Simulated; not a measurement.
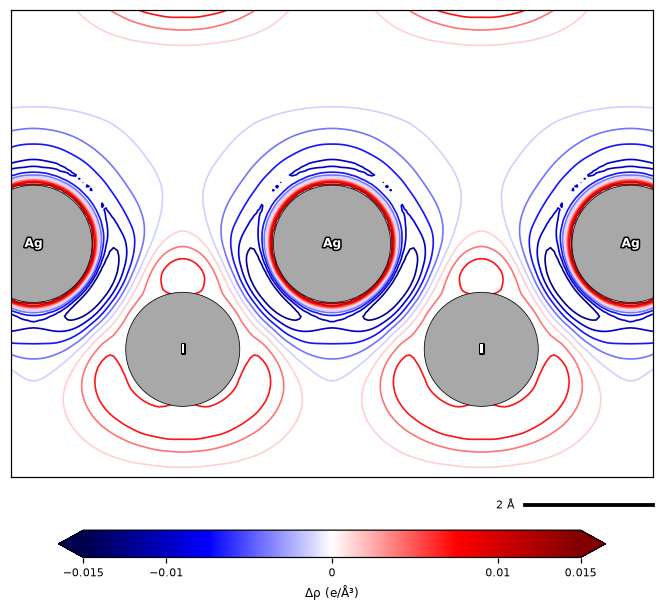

AgI. Difference of the valence pseudo-densities of two functionals at the same geometry, on the (110) plane of the calculation cell: one of HF and LC_WPBE less the other.

Both computed with an electronic-structure code (plane waves, PAW), on the same k-point mesh. Grey discs cover the atomic cores.

```yaml
crystal:
  lattice:
    - [-2.32432, 2.32432, 3.29075]
    - [2.32432, -2.32432, 3.29075]
    - [2.32432, 2.32432, -3.29075]
  atoms:
    - { symbol: Ag, position: [0.25000, 0.75000, 0.50000] }
    - { symbol: I, position: [0.00000, 0.00000, 0.00000] }
```

Which was subtracted from which, and what does the map show?

It is HF less LC_WPBE. Against LC_WPBE, HF gives less density around Ag (−0.005 e/Å³ on average at 1.1 Å from the nucleus), more density around I (+0.006 e/Å³ on average at 1.0 Å from the nucleus) and a change of −0.011 e/Å³ at the midpoint of Ag–I.

Of two timed runs behind this (inputs of 2 atoms), the shorter took 57 s of wall time and the longer 92 s, on 2 threads of Intel Xeon 6975P-C (Granite Rapids). Of these: LC-wPBE single point, 57 s. The hosts were shared, so the times are rough. The program was a development build.
